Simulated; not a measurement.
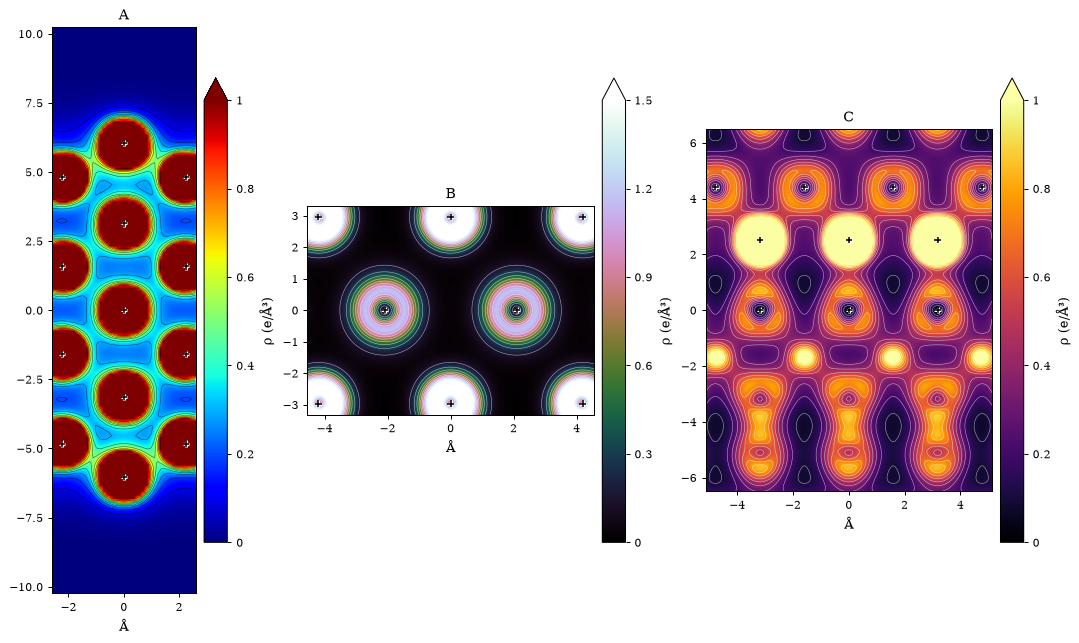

The valence electron density of 3 systems, each on a plane through atoms (crosses mark nuclei in the plane).

All numbers below come from DFT PBE, scalar-relativistic, plane waves, PAW.

System 1: P$_{2}$W, the (011) plane of the conventional cell. Space group Cmc2₁.

```
P W
1.0
     3.18673    0.00000    0.00000
     0.00000   11.21310    0.00000
     0.00000    0.00000    5.00515
P W
8 4
Direct
  0.00000 0.43039 0.38281
  0.50000 0.93039 0.38281
  0.00000 0.56961 0.88281
  0.50000 0.06961 0.88281
  0.00000 0.29821 0.70002
  0.50000 0.79821 0.70002
  0.00000 0.70179 0.20002
  0.50000 0.20179 0.20002
  0.00000 0.09327 0.50017
  0.50000 0.59327 0.50017
  0.00000 0.90673 0.00017
  0.50000 0.40673 0.00017
```

System 2: RbBr, the (011̄) plane of the conventional cell. Space group Pm-3m; a cell that goes back to a database of computed crystals (as listed there, or changed since), not necessarily the ambient phase.

System 3: Nb$_{4}$Ru$_{5}$ (slab), the (11̄0) plane of the calculation cell, a cut from vacuum to vacuum. Computed without spin polarisation.

```cif
data_structure
_symmetry_space_group_name_H-M 'P 1'
_symmetry_Int_Tables_number 1
_cell_length_a 3.1733
_cell_length_b 3.1733
_cell_length_c 27.6933
_cell_angle_alpha 90.000
_cell_angle_beta 90.000
_cell_angle_gamma 90.000
_cell_volume 278.87
loop_
_atom_site_label
_atom_site_type_symbol
_atom_site_fract_x
_atom_site_fract_y
_atom_site_fract_z
_atom_site_occupancy
Ru1 Ru 0.50000 0.50000 0.28187 1
Nb1 Nb 0.00000 0.00000 0.32577 1
Ru2 Ru 0.50000 0.50000 0.38664 1
Nb2 Nb 0.00000 0.00000 0.44276 1
Ru3 Ru 0.50000 0.50000 0.50000 1
Nb3 Nb 0.00000 0.00000 0.55724 1
Ru4 Ru 0.50000 0.50000 0.61336 1
Nb4 Nb 0.00000 0.00000 0.67423 1
Ru5 Ru 0.50000 0.50000 0.71813 1
```

> Which map belongs to which system?

Panel A is system 3, Nb$_{4}$Ru$_{5}$: the plane holds Ru and Nb. Nb–Ru (2.55 Å): ρ at the midpoint is about 0.51 e/Å³. Panel B is system 2, RbBr: the plane holds Rb and Br. Rb–Br (3.63 Å): ρ is about 0.06 e/Å³ halfway. Panel C is system 1, P$_{2}$W: the plane holds P and W. P–W (2.49 Å): ρ at the midpoint is about 0.55 e/Å³.

Wall times: PBE cell relaxation (2 atoms), 4.8 s on one thread of Arm Neoverse V2; PBE single point (6 atoms), 5.1 min on one thread of Arm Neoverse V2; PBE relaxation (9 atoms), 5.8 min on one thread (processor not recorded). Launch command of the longest: `dft run input.yaml --threads 1 --pin off --max-ram 3072MiB --backend cpu --events-out ev --progress --plain --runs-dir out`. This isn't a like-for-like benchmark. Some hosts were shared, so the times are rough. The program was a development build.
